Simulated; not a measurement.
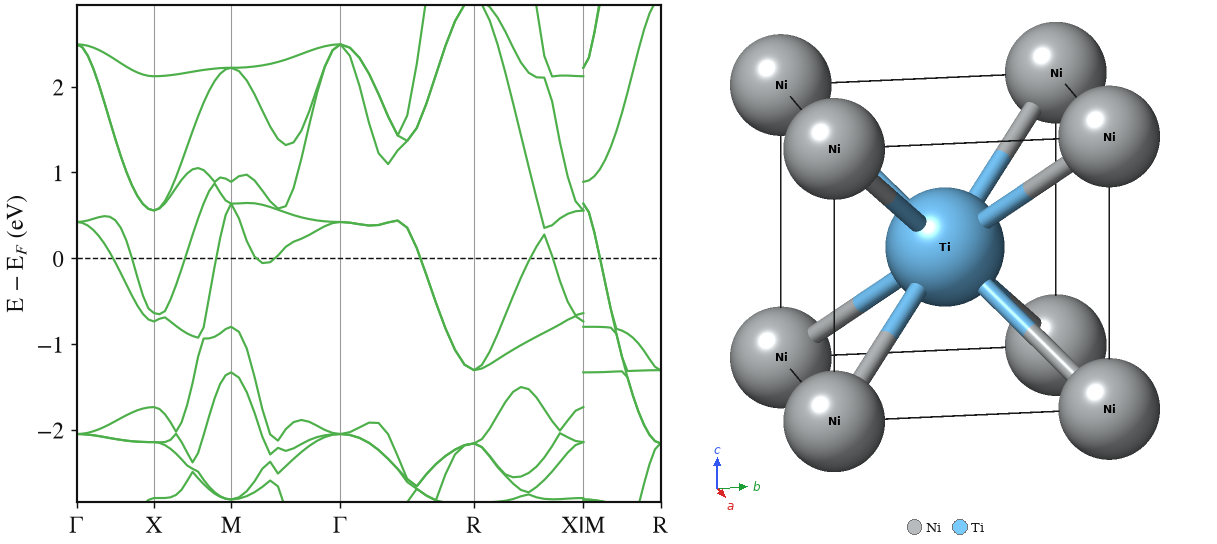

Band structure of CsCl-type TiNi, space group Pm-3m (No. 221), 2 atoms in the cell (cubic a = 2.988 Å), beside the structure. Level of theory: BLYP, built-in PAW, collinear spin, ferromagnetic start that ends with little or no moment, no spin-orbit coupling, 9×9×9 k mesh, 420 eV cutoff, Fermi-Dirac smearing of 0.05 eV. Energies are counted from the Fermi level.

A metal: 2 bands cross the Fermi level along this path. At Γ the nearest levels lie 2.05 eV below and 0.42 eV above the Fermi level.

The PAW data sets were made with another functional. The cell is at 9 GPa in this functional. The cell comes from a database of computed structures, and whether it is the stable form of this composition wasn't checked.

Timing: the BLYP band structure behind this (2 atoms in its input) needed 4.2 s (wall time) on 2 threads of Intel Xeon Platinum 8488C (Sapphire Rapids), with a peak memory of 0.38 GiB. The host was shared, and the program was a development build.
